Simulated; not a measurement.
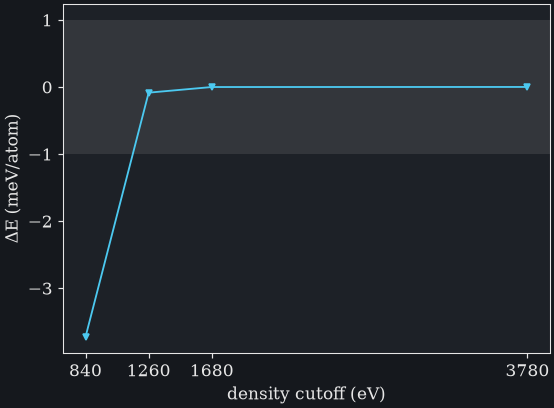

Convergence test: the density cutoff is varied and all else is held.
The run: Al₃Cu (P4/mmm, 4 atoms in the cell), by DFT PBEsol, scalar-relativistic, plane waves, PAW; cutoff 420 eV, 16×16×6 k-mesh, Gaussian smearing of 0.1 eV.
ΔE is the free energy less its value at the largest setting, 3780 eV.
Dashed lines or grey bands mark the tolerance: 1 meV/atom.
The atoms sit off their equilibrium sites.

> What is enough for the free energy to 1 meV/atom?

The free energy is within 1 meV/atom of the largest setting's value from 1260 eV on. It is off by −3.7 meV/atom at 840 eV.

Run times: 4 timed runs behind this (PBEsol single point) took 14 to 21 s of wall time each, on one thread of Intel Xeon Platinum 8259CL (Skylake/Cascade Lake). Shared hosts; development build.
